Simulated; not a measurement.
System: Ta, space group P6_322 (No. 182).

Structure:
```yaml
crystal:
  lattice:
    - [4.97045, 0.00000, 0.00000]
    - [-2.48523, 4.30454, 0.00000]
    - [0.00000, 0.00000, 8.36837]
  atoms:
    - { symbol: Ta, position: [0.00000, 0.32317, 0.00000] }
    - { symbol: Ta, position: [0.32317, 0.00000, 0.00000] }
    - { symbol: Ta, position: [0.67683, 0.67683, 0.00000] }
    - { symbol: Ta, position: [0.00000, 0.67683, 0.50000] }
    - { symbol: Ta, position: [0.67683, 0.00000, 0.50000] }
    - { symbol: Ta, position: [0.32317, 0.32317, 0.50000] }
    - { symbol: Ta, position: [0.66667, 0.33333, 0.75000] }
    - { symbol: Ta, position: [0.33333, 0.66667, 0.25000] }
```

Displacement pattern for amplitude 1 (x, y, z for each atom, in the order of the cell):
```csv
atom,x,y,z
Ta1,-0.28,-0.22,0.94
Ta2,-0.13,-0.25,-0.69
Ta3,-0.17,-0.11,-0.25
Ta4,-0.28,-0.22,-0.94
Ta5,-0.13,-0.25,0.69
Ta6,-0.17,-0.11,0.25
Ta7,0.58,0.58,0.00
Ta8,0.58,0.58,0.00
```

Computed with an electronic-structure code: a normal mode of the cell frozen into a crystal at growing amplitude, by plane-wave density functional theory with PAW datasets, free energies less that of the undisturbed cell, pressure positive in compression; scalar-relativistic. Level: PBEsol, no spin polarisation.

| setting | value |
| --- | --- |
| wave cutoff | 420 eV |
| k mesh | 12×12×6 |
| occupations | Gaussian |
| smearing width | 0.15 eV |
| k shift | (0, 0, 0) (mesh steps) |
| start | relaxed |

Predict the energy change, force along the mode and pressure against mode amplitude. The mode amplitude takes the values −0.260, −0.130, 0.000, 0.065, 0.195 Å.

The energy falls on both sides, so the starting structure is a maximum along this path and is unstable to this distortion. The energy change is −611.8 meV/cell at mode amplitude −0.260 Å and −354.3 meV/cell at 0.195 Å; the lowest computed point is at mode amplitude −0.260 Å (−611.8 meV/cell), at the edge of the range, so the minimum may lie beyond it; the curve passes over a maximum at 0.000 Å (0.0 meV/cell). The force along the mode rises from −4.36 eV/Å at mode amplitude −0.260 Å to 3.51 eV/Å at 0.195 Å, and changes sign near 0.00 Å. The pressure goes from −2.267 GPa at mode amplitude −0.260 Å to −1.345 GPa at 0.195 Å, not monotonically, with a high of 0.040 GPa at 0.000 Å.

| mode amplitude, largest move (Å) | energy change (meV/cell) | force along the mode (eV/Å) | pressure (GPa) |
| --- | --- | --- | --- |
| −0.260 | −611.8 | −4.36 | −2.267 |
| −0.130 | −160.1 | −2.43 | −0.609 |
| 0.000 | 0.0 | 0.00 | 0.040 |
| 0.065 | −40.4 | 1.24 | −0.129 |
| 0.195 | −354.3 | 3.51 | −1.345 |

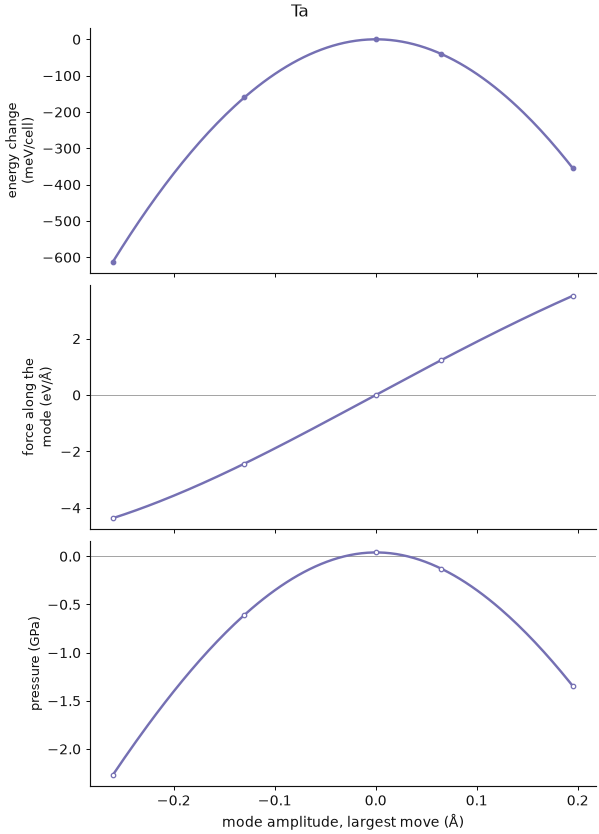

Run times: 5 of the runs behind this (PBEsol single point; inputs of 8 atoms) took 21 s to 2.2 min of wall time each (median 92 s), on 2 threads of Intel Xeon 6975P-C (Granite Rapids). Launch command: `dft run input.yaml --threads 2 --pin off --max-ram 5120MiB --backend cpu --events-out ev --progress --plain --runs-dir out`. The hosts were shared, and the program was a development build.
